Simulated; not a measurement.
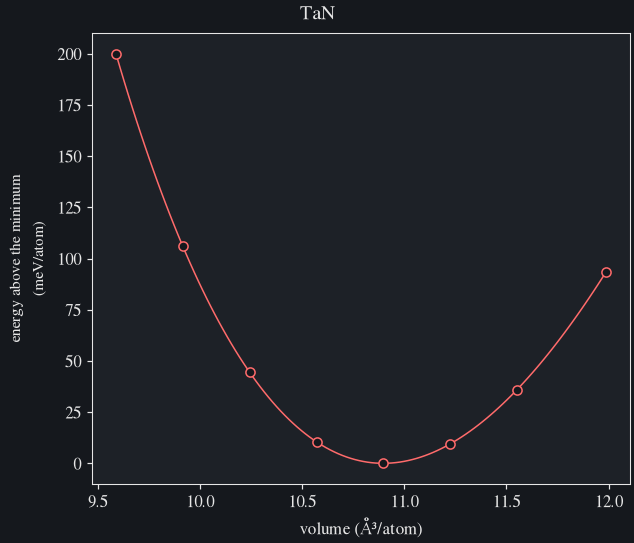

The plot gives the computed energy above the minimum against volume for TaN, space group P6_3/mmc (No. 194).

The given structure:
```xyz
4
Lattice="2.9171 0.0000 0.0000 -1.4586 2.5263 0.0000 0.0000 0.0000 5.9150" Properties=species:S:1:pos:R:3 pbc="T T T"
Ta    0.0000    0.0000    0.0000
Ta    0.0000    0.0000    2.9575
N     0.0000    1.6842    1.4787
N     1.4586    0.8421    4.4362
```

Method: third-order Birch-Murnaghan fit to density functional energies at scaled volumes of the given relaxed cell, shape and atoms relaxed at each volume (as far as symmetry leaves them free); energies count from the fitted minimum; plane waves with PAW datasets, Γ-centred k mesh. Level: PBE, no spin polarisation.

wave cutoff 420 eV; k mesh 18×18×8; occupations Gaussian; smearing width 0.1 eV.

From this curve and the settings, what does the calculation give for the pressure at the same points?

The pressure falls from 54.85 GPa at volume 9.590 Å³/atom to −25.17 GPa at 11.987 Å³/atom, and changes sign near 10.90 Å³/atom.

| volume (Å³/atom) | pressure (GPa) |
| --- | --- |
| 9.590 | 54.85 |
| 9.917 | 37.67 |
| 10.244 | 23.05 |
| 10.571 | 10.61 |
| 10.898 | 0.01 |
| 11.225 | −9.02 |
| 11.552 | −16.70 |
| 11.987 | −25.17 |

Wall-clock times with 4 atoms in the input, where recorded: PBE cell relaxation, 36 s; PBE fixed-volume relaxation (7 runs), 35 to 43 s each. They ran on one thread of Arm Neoverse V1. Each time covers all that its run computed. The hosts were shared with other jobs. The program was a development build.
